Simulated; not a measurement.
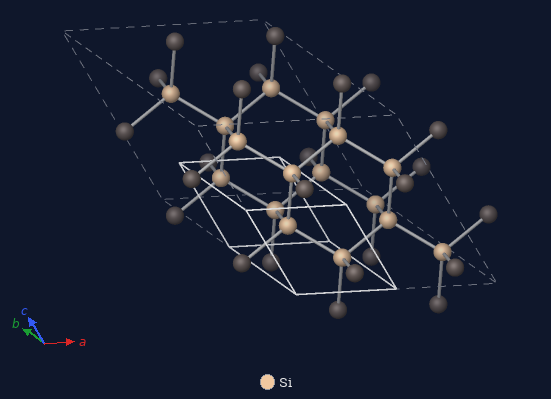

An orthographic ball-and-stick view of the structure, from a general direction. The solid frame is a single simulation cell within a 2×2×2 block. Bonded atoms from the next cells complete the picture, in fainter colours.

Here is the input:
```yaml
crystal:
  lattice:
    - [3.7815694912, 1.0e-10, -2.68538e-05]
    - [-1.8907847456, 3.2749352456, 2.68538e-05]
    - [-1.8908074462, 1.091658188, 3.1609949455]
  atoms:
    - { symbol: Si, position: [0.501087072, 0.498912928, 0.5032605751] }
    - { symbol: Si, position: [0.748912928, 0.251087072, 0.2467394249] }
basis:
  ecutwfc: 420
kpoints:
  mp_grid: { grid: [9, 9, 11] }
  band_path: { path: [VBM, CBM], npoints: 2 }
hamiltonian:
  xc: pbesol
scf:
  occupations: { method: gaussian, width: 0.02 }
output:
  forces: true
  stress: true
  eigenvalues: true
```
Run as:
```sh
dft run input.yaml --threads 4 --pin off --max-ram 10240MiB --backend cpu --events-out ev --progress --plain --runs-dir out
```

Setup: DFT PBEsol, scalar-relativistic, plane waves, PAW; 420 eV cutoff, a 9×9×11 k-point mesh, Gaussian smearing of 0.02 eV, no spin polarisation.

### Is it conducting or gapped at this level?

A semiconductor at this level, with a gap of 0.31 eV, indirect; the smallest direct gap is 2.21 eV.

### What is the computed pressure?

The computed pressure is 2.4 GPa (compressed: it would expand). The stress isn't hydrostatic: its largest component is 3.6 GPa in size.

It goes back to a structure as deposited in the Crystallography Open Database. The cell was then strained or its atoms displaced on purpose. It was run through an electronic-structure code as a DFT input.

Time and hardware: the PBEsol single point behind this (2 atoms in its input) took 3.4 s of wall time on 4 threads of Arm Neoverse V1, with a peak memory of 0.36 GiB. The host was shared, so the time is rough. The program was a development build.
